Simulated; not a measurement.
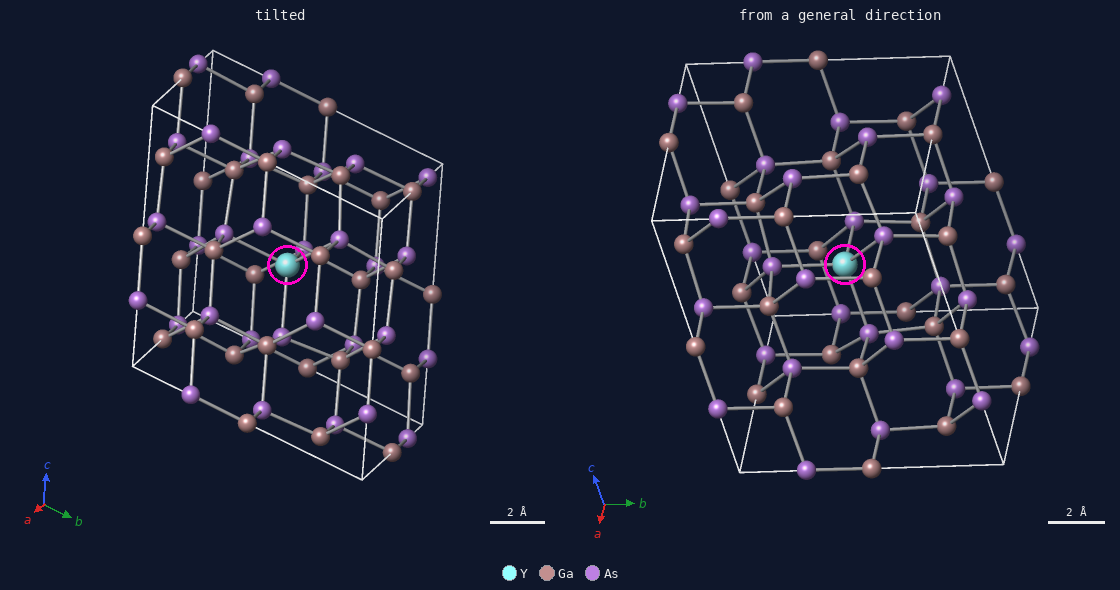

Figure: ball-and-stick view slightly off an axis and from a general direction. Lines trace the edges of the supercell. The host is GaAs, in a cell of 32 sites, and the cell is neutral. A ring marks the defect's site.

Identify the point defect.

Answer. Yttrium on a gallium site (a substitutional impurity). It is bonded to four As in a tetrahedral arrangement at about 2.7 Å.

The atoms were relaxed in the host's cell with DFT PBEsol, scalar-relativistic, plane waves, PAW.

Cost: the PBEsol relaxation behind this (32 atoms in its input) took 46 s of wall time on 8 threads of Arm Neoverse V1, with a peak memory of 2.3 GiB. The machine was shared, so the time is rough. The program was a development build.
